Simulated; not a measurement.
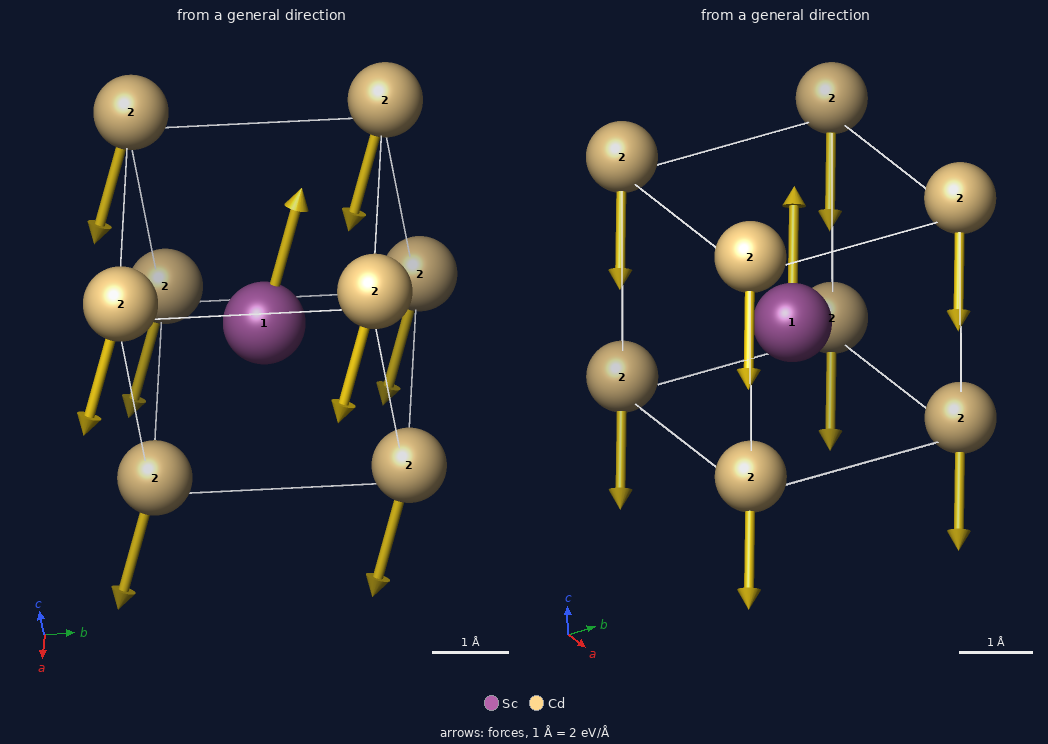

Spheres-only drawing of the structure, looking from two general directions. The simulation cell is drawn as a box. The arrows are the computed forces on the atoms.

System: ScCd. The calculation: DFT PBE, scalar-relativistic, plane waves, PAW, with wavefunction cutoff 420 eV, a 12×12×12 mesh of k-points, Gaussian smearing of 0.1 eV, no spin polarisation.

Q: Do the forces show a relaxed structure?

A: No. The atoms still feel forces of up to about 2.8 eV/Å, far above a usual threshold of 0.01 to 0.03 eV/Å.

Q: Identify the atom with the maximum force.

A: Sc1 and Cd2, about 2.8 eV/Å.

Origin of the cell: a structure listed in the Materials Project. The cell was then strained or its atoms displaced on purpose. The program was used for an electronic-structure calculation on it.

The PBE single point behind this (2 atoms in its input) took 40 s (wall time) on one thread (processor not recorded). The program was a development build.
